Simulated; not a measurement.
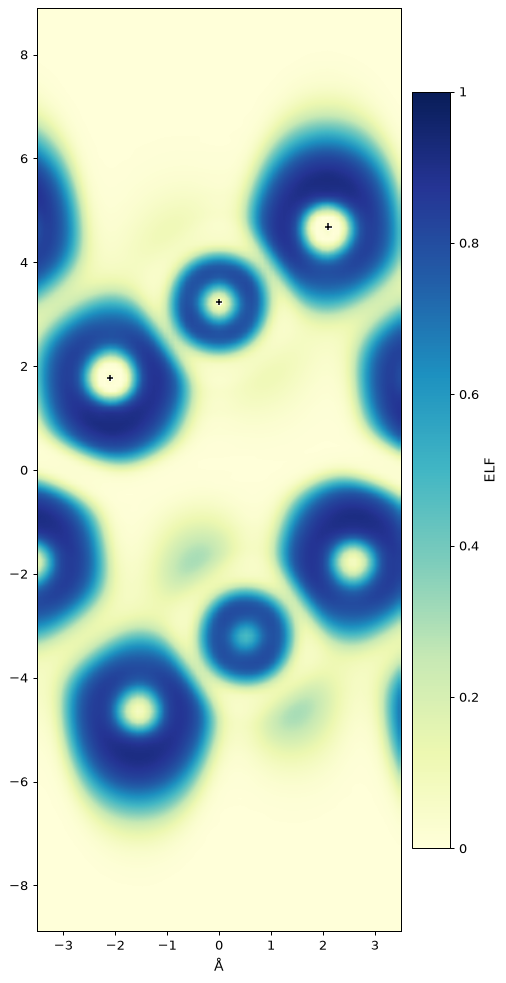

The ELF on a plane through atoms (crosses mark nuclei in the plane).

All numbers below come from DFT PBE+D3(BJ), scalar-relativistic, plane waves, PAW.

Candidates:
A. ZrS₂ (slab), a = 3.65 Å, b = 3.65 Å, c = 23.33 Å, α = 90.00°, β = 90.00°, γ = 120.00°. A point of a scan over the structure, not its minimum; PAW files of the earlier set (soft_1).
B. MoS₂ (slab), a = 3.13 Å, b = 3.13 Å, c = 23.94 Å, α = 90.00°, β = 90.00°, γ = 120.00°. A point of a scan over the structure, not its minimum; computed without spin polarisation; PAW files of the earlier set (soft_1).
C. PtSe₂ (slab), a = 3.71 Å, b = 3.71 Å, c = 22.80 Å, α = 90.00°, β = 90.00°, γ = 120.00°. A point of a scan over the structure, not its minimum; PAW files of the earlier set (soft_1).

**Which system is this?**

Candidate A: ZrS₂ on the (110) plane of the calculation cell, a cut from vacuum to vacuum, which holds Zr and S. Zr–S (2.56 Å): the ELF peaks at about 0.85 in the valence shell of S, 0.8 Å from its nucleus, and is about 0.40 at the midpoint.

Wall-clock times with 6 atoms in the input: PBE+D3(BJ) single point, 15 s; PBE+D3(BJ) relaxation (2 runs), 37 s to 2.7 min each. They ran on one thread of AMD EPYC 9R45 (Zen 5) or Intel Xeon 6975P-C (Granite Rapids). The times give a sense of scale, and aren't a controlled comparison. The hosts were shared with other jobs. The program was a development build.
